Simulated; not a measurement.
System: Cu3Pt.

```
Pt Cu
1.0
     3.69145    3.69145    0.00000
    -3.72855    3.72855    0.00000
     0.00000    0.00000    3.71000
Pt Cu
2 6
Direct
  0.00000 0.00000 0.00000
  0.50000 0.50000 0.00000
  0.00000 0.50000 0.00000
  0.50000 0.00000 0.00000
  0.25000 0.75000 0.50000
  0.75000 0.25000 0.50000
  0.25000 0.25000 0.50000
  0.75000 0.75000 0.50000
```

Space group Cmmm; computed pressure about −7 GPa in this cell.

These are results of Kohn-Sham DFT of a periodic cell, PBEsol, built-in PAW, not measurements.

### What can the converged valence pseudo-density and electron localisation function tell about the bonding?

Cu–Pt (2.61 Å): ρ at the midpoint is about 0.38 e/Å³; the ELF is about 0.30 at the midpoint: no shared electron pair shows on this line.

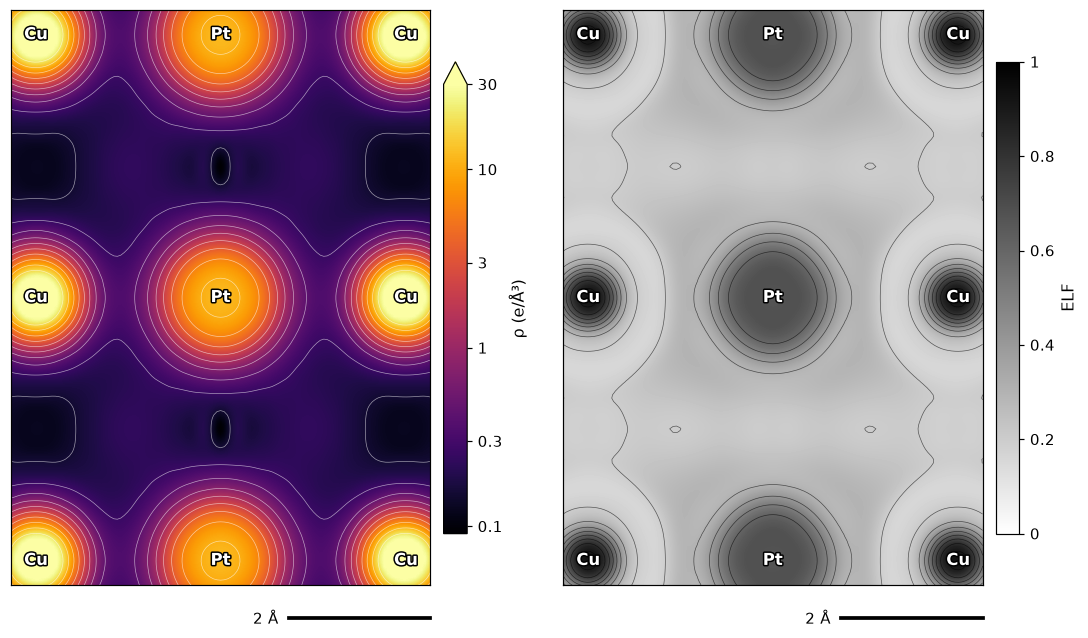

Computed valence pseudo-density and electron localisation function on the (010) plane of the conventional cell, in this order. 

Run time: the PBEsol single point behind this (4 atoms in its input) took 8.1 s on 2 threads of Intel Xeon at 2.5 GHz (Skylake/Cascade Lake), with a peak memory of 0.43 GiB. The host was shared with other jobs. The program was a development build.
